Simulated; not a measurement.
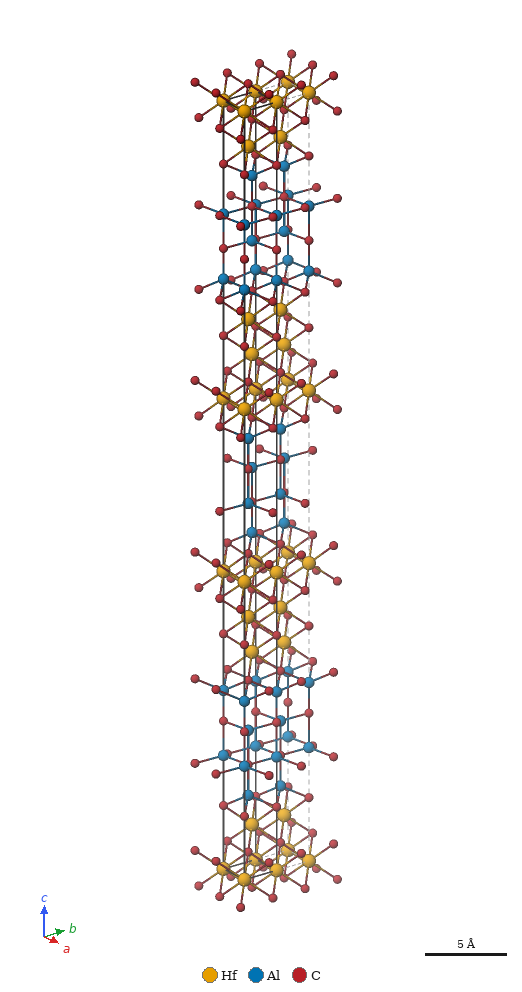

This ball-and-stick model is shown slightly off an axis. The drawing covers 1×2×1 cells, and the solid lines enclose one conventional unit cell. A few atoms beyond the faces are included.

The composition is Hf₃Al₄C₆.

Question: Describe the environment of the Al atoms.

Answer: Each Al has four C in a distorted tetrahedral arrangement at about 1.9 to 2.2 Å. Not all metal-metal contacts are counted.

Question: Give the coordination environment of Hf.

Answer: Six C in an octahedral arrangement at about 2.3 Å. Not all metal-metal contacts are counted.

Question: In how many dimensions do the bonds extend?

Answer: The bonds build a three-dimensional framework.

The structure was taken from a structure listed in the Materials Project. Earlier steps of the study may have refined or changed the cell and positions. The program was used for an electronic-structure calculation on it.

The run behind this (13 atoms in its input) took 3.2 min (wall time) on one thread of Intel Xeon Platinum 8375C (Ice Lake). The host was shared with other jobs. The program was a development build.
